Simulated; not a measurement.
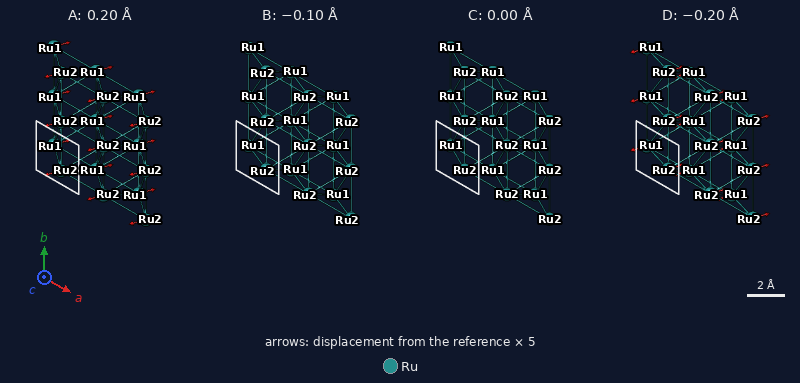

A crystal of Ru (P6_3/mmc): a normal mode at the zone centre (one arbitrary combination within a set of 2 degenerate modes) is frozen in with the cell fixed, the amplitude being the largest displacement of an atom. The picture is a ball-and-stick view of the cell of the calculation, repeated 3 × 3 × 1 with one cell outlined, seen along the c axis. Red arrows: displacements from the reference.

The calculation used an electronic-structure code, DFT PBEsol, scalar-relativistic, plane waves, PAW. Set-up: plane-wave cutoff 420 eV; k-point mesh 24 × 24 × 14; occupations gaussian; smearing width 0.15 eV; no spin polarisation. Energies (free energies at the smearing named) are counted from the relaxed crystal.

**Order these geometries by energy, lowest first.**

Lowest first: C (the amplitude 0.00 Å, 0 meV/cell), B (the amplitude −0.10 Å, 144 meV/cell), D (the amplitude −0.20 Å, 535 meV/cell), A (the amplitude 0.20 Å, 588 meV/cell). Over the whole scan: the harmonic wavenumber of the mode is 201 cm⁻¹, a stable vibration. Of the computed points the lowest is at the amplitude 0.00 Å, 0 meV/cell. The end points stand at 535 meV/cell (−0.20 Å) and 588 meV/cell (0.20 Å). The well is nearly symmetric. At the highest point the shortest interatomic distance is 2.49 Å, against 2.63 Å in the reference.

Wall time of the runs, where recorded: PBEsol single point (10 runs, 2 atoms), 21 to 81 s each; PBEsol phonon run, 2.5 min. They ran on 2 threads of AMD EPYC (Zen 3). Launch command: `dft run input.yaml --threads 2 --pin off --max-ram 5120MiB --backend cpu --events-out ev --progress --plain --runs-dir out`. The times give a sense of scale, and aren't a controlled comparison. The hosts were shared with other jobs. The program was a development build.
